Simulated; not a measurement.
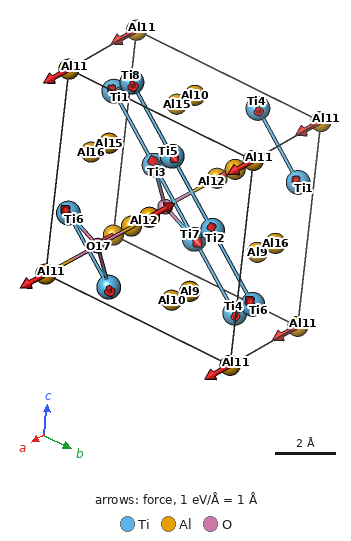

Starting geometry of a defect cell of composition Ti$_{8}$Al$_{8}$O (coarse preliminary run) with the computed forces as red arrows. Style: ball-and-stick. Shown: the cell of the calculation, slightly off an axis.

Case: O interstitial, charge +0, atoms relaxed at the host's cell.

These are results of DFT PBE, scalar-relativistic, plane waves, PAW, not measurements. (plane-wave cutoff 420 eV; k-point mesh 1 × 1 × 1; occupations gaussian; smearing width 0.1 eV; no spin polarisation; atoms relaxed in a fixed cell; force threshold 0.025 eV/Å; at most 45 steps)

> Is this structure relaxed? If not, where do the atoms go?

It isn't relaxed: the largest force vector, on Al atoms, is 1.03 eV/Å. The atoms end up moving mostly along the starting forces (cosine between the two patterns 0.97). After 4 accepted moves (5 points after the start) the energy has fallen by 0.130 eV per cell of the calculation. The largest force component goes from 1 to 0.011 eV/Å. 1 step only repeated the SCF at the same geometry. The largest moves, 0.086 Å, are those of Al atoms. Largest moves by element: Al 0.086 Å, Ti 0.026 Å. O stays in place. The lattice vectors keep their values. Some distances before and after: Al–O 2.039 → 2.126 Å, Al–Ti 2.853 → 2.773 Å, Ti–Ti 2.822 → 2.785 Å, Ti–Ti 2.822 → 2.853 Å.

Limits of the set-up: the k-point mesh may be coarse for a cell with partly filled bands; the periodic images lie only 7.0 Å apart, so the values are limited by the cell's size.

The PBE relaxation behind this (17 atoms in its input) needed 9.6 s of wall time on 4 threads of AMD EPYC 7R43 (Zen 3), with a peak memory of 0.46 GiB. Launch command: `dft run input.yaml --threads 4 --pin off --max-ram 8192MiB --backend cpu --events-out ev --progress --plain --runs-dir out`. The machine was shared, so the time is rough. The program was a development build.
